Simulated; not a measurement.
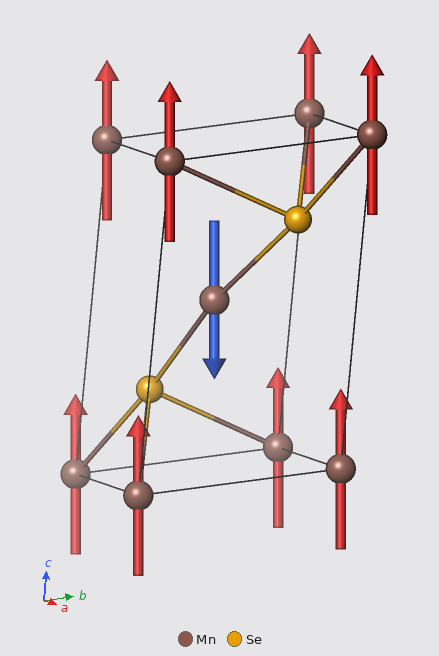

The crystal in a ball-and-stick representation, seen slightly off an axis. The wireframe shows the cell (the run's own, in a reduced setting). Arrows are the site magnetic moments above 0.25 μB (those induced on non-metal atoms are left out); longer means larger, and red and blue are up and down (without spin-orbit coupling the axis itself is arbitrary).

This is the state reached for MnSe. Results below were computed with DFT PBE, scalar-relativistic, plane waves, PAW; the settings were plane-wave cutoff 420 eV, k-points about 0.20 Å⁻¹ apart, Gaussian smearing of 0.05 eV, collinear spins.

**Classify the order and state the moments.**

Antiferromagnetic (within this cell). Site moments: 1 Mn +4.2 μB and 1 Mn −4.0 μB. The net spin moment of the whole cell is 0.0 μB.

The initial geometry was a structure as deposited in the Crystallography Open Database. The cell was then strained or its atoms displaced on purpose. A calculation with the program used it as input.

At this level of theory the run's own cell isn't at rest (force components up to 0.6 eV/Å), so its distances can differ from those at equilibrium, the more so the softer the solid, and its magnetic state may change on relaxation.

A run of the PBE single point behind this (4 atoms in its input) needed 41 s (wall time) on 4 threads of Arm Neoverse V2, with a peak memory of 0.89 GiB. Command: `dft run input.yaml --threads 4 --pin off --max-ram 7168MiB --backend cpu --events-out ev --progress --plain --runs-dir out`. The host was shared with other jobs. The program was a development build.
